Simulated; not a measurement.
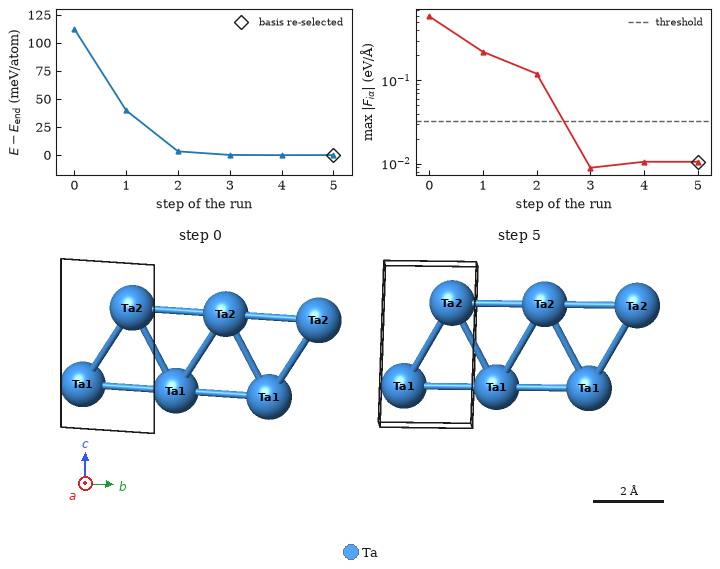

First and last geometry of a relaxation of a crystal of Ta (set up in C2/m) (coarse preliminary run), with the history of the run. A ball-and-stick model of the cell of the calculation, repeated 1 × 3 × 1 with one cell outlined, seen along the a axis.

Case: 2 of 2 H taken out, relaxed.

Computed with DFT PBE, scalar-relativistic, plane waves, PAW. Settings: plane-wave cutoff 420 eV; k-point mesh 8 × 8 × 4; occupations gaussian; smearing width 0.1 eV; no spin polarisation; cell and atoms relaxed; force threshold 0.0325 eV/Å; at most 70 steps.

> Read the history and describe the run.

It converged. After 4 accepted moves (5 points after the start) the energy has fallen by 112 meV per atom. Largest force component: 0.59 eV/Å at the start, 0.01 eV/Å at the end. The pressure goes from −7.65 to 0.07 GPa. The SCF was repeated once at an unchanged geometry on a basis and grid sized afresh for the cell, which shifted the energy by 0.1 meV per atom at most. The largest moves relative to the cell, 0.098 Å, are those of Ta1 and Ta2. Ta1 goes roughly along [1 1 −1]. The volume changes by −5.6 %, with a = b 2.928 → 2.876 Å (−1.8 %), c 4.906 → 4.693 Å (−4.3 %), α 95.7° → 90.0°, β 95.7° → 90.0°, γ 67.6° → 69.8°. Among the contacts that change: Ta1–Ta2 3.870 → 3.325 Å, Ta1–Ta2 (another image) 3.069 → 2.864 Å, Ta1–Ta2 (another image) 3.444 → 3.327 Å, Ta1–Ta2 (another image) 3.226 → 3.326 Å. Within 0.06 Å the space group is C2/m at the start and Im-3m at the end; at a tighter tolerance it can be lower. Cost: 6.1 s on 2 threads of Intel(R) Xeon(R) Platinum 8488C (Sapphire Rapids), with other jobs on the host, peak memory 0.4 GiB.

```tsv
step	E − E(0), meV/atom	largest force component, eV/Å	pressure, GPa	volume, Å³/atom	note
0	0.00	0.5920	-7.65	19.298	
1	-72.62	0.2211	4.78	17.887	
2	-109.13	0.1207	1.09	18.127	
3	-112.32	0.0089	-0.53	18.274	
4	-112.50	0.0105	0.08	18.218	
5	-112.42	0.0105	0.07	18.218	same geometry, new basis
```
